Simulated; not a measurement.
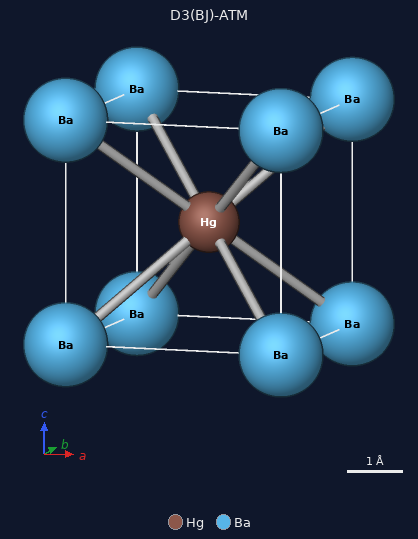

A crystal of BaHg (set up in Pm-3m), relaxed (cell and atoms) with several dispersion corrections. The picture shows the result with D3(BJ)-ATM. The picture is a ball-and-stick view of the cell of the calculation, seen slightly off an axis.

Computed with an electronic-structure code: r2SCAN, built-in PAW. Set-up: plane-wave cutoff 500 eV; k-point mesh 7 × 7 × 7; occupations fermi-dirac; smearing width 0.05 eV; no spin polarisation; cell and atoms relaxed; force threshold 0.01 eV/Å.

```json
{"dispersion correction": "D3(BJ)-ATM", "volume (Å³/atom)": "35.407", "a (Å)": "4.137"}
{"dispersion correction": "D4", "volume (Å³/atom)": "35.645", "a (Å)": "4.146"}
{"dispersion correction": "D3(BJ)", "volume (Å³/atom)": "35.223", "a (Å)": "4.130"}
{"dispersion correction": "none", "volume (Å³/atom)": "?", "a (Å)": "?"}
{"dispersion correction": "rVV10", "volume (Å³/atom)": "35.032", "a (Å)": "4.123"}
```

One row is withheld. What does the calculation give there?

With none the volume is the largest of the series, above D4 (35.645). The calculation gives 36.171 Å³/atom (a = 4.167 Å). In order of volume: rVV10 < D3(BJ) < D3(BJ)-ATM < D4 < none; the spread is 3.3 %.

Each member starts from this one structure; whether another phase lies lower wasn't checked.

Timing: 5 timed runs behind this (inputs of 2 atoms) needed 9.8 to 17 s of wall time each (median 11 s), on 2 threads of Arm Neoverse V1. Among them: r2SCAN cell relaxation, 9.8 s; r2SCAN+D3(BJ) cell relaxation, 9.9 s; r2SCAN+D4 cell relaxation, 11 s. This isn't a like-for-like benchmark. The hosts were shared, and the program was a development build.
